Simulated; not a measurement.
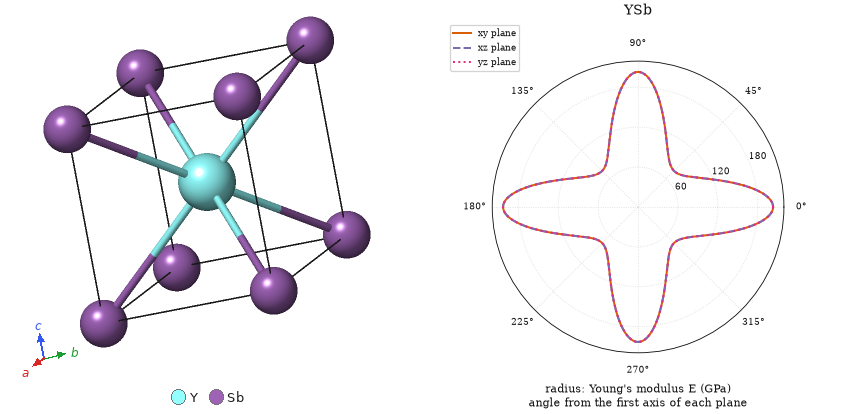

The picture above shows the Young's modulus as a function of direction in the xy, xz and yz planes for YSb, space group Fm-3m (No. 225). The cell is drawn beside the plot.

Starting cell:
```xyz
2
Lattice="0.0000 2.9899 2.9899 2.9899 0.0000 2.9899 2.9899 2.9899 0.0000" Properties=species:S:1:pos:R:3 pbc="T T T"
Y     2.9899    2.9899    2.9899
Sb    0.0000    0.0000    0.0000
```

Calculation: elastic stress-strain coefficients at zero temperature from small strains of the given cell, Voigt order xx yy zz yz xz xy, Cartesian axes of the cell vectors; plane waves with PAW datasets, Γ-centred k mesh. Level: LDA, no spin polarisation.

```json
{"setting": "wave cutoff", "value": "420 eV"}
{"setting": "k mesh", "value": "12×12×12"}
{"setting": "occupations", "value": "Fermi–Dirac"}
{"setting": "smearing width", "value": "0.15 eV"}
{"setting": "ions", "value": "relaxed"}
{"setting": "strain amplitude", "value": "0.005"}
```

This calculation gives: bulk modulus 81.8 GPa, shear modulus 42.1 GPa, least Young's modulus over all directions 63.3 GPa and largest 202.9 GPa.

Now the cell is compressed by 7.1 % in volume, to 24.82 Å³/atom. What happens?

The bulk modulus rises from 81.8 to 107.9 GPa (+32 %), the shear modulus rises from 42.1 to 47.1 GPa (+12 %), the least Young's modulus over all directions falls from 63.3 to 59.2 GPa (−6.5 %) and the largest rises from 202.9 to 270.8 GPa (+33 %). The shift of the bulk modulus amounts to a pressure derivative K′ = −d ln K/d ln V of 3.74.

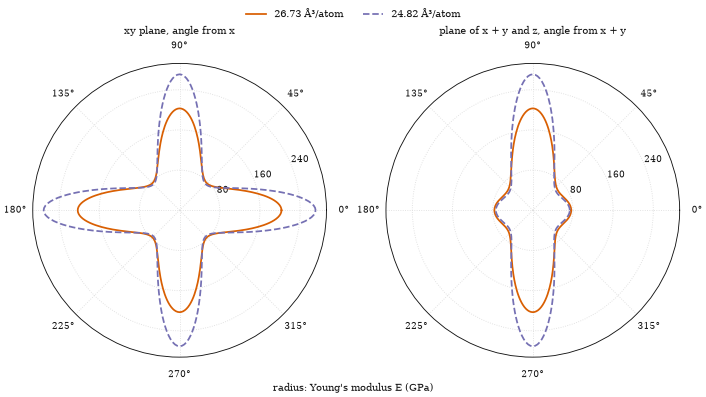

The two results together.

For both, limits of the calculation: metal sensitive to the k mesh.

Cost: of two timed runs behind this (LDA elastic-constant; inputs of 2 atoms), the shorter took 75 s of wall time and the longer 81 s, on one thread of Intel Xeon Platinum 8488C (Sapphire Rapids). Launch command: `dft run input.yaml --threads 1 --pin off --max-ram 3072MiB --backend cpu --events-out ev --progress --plain --runs-dir out`. The hosts were shared with other jobs. The program was a development build.
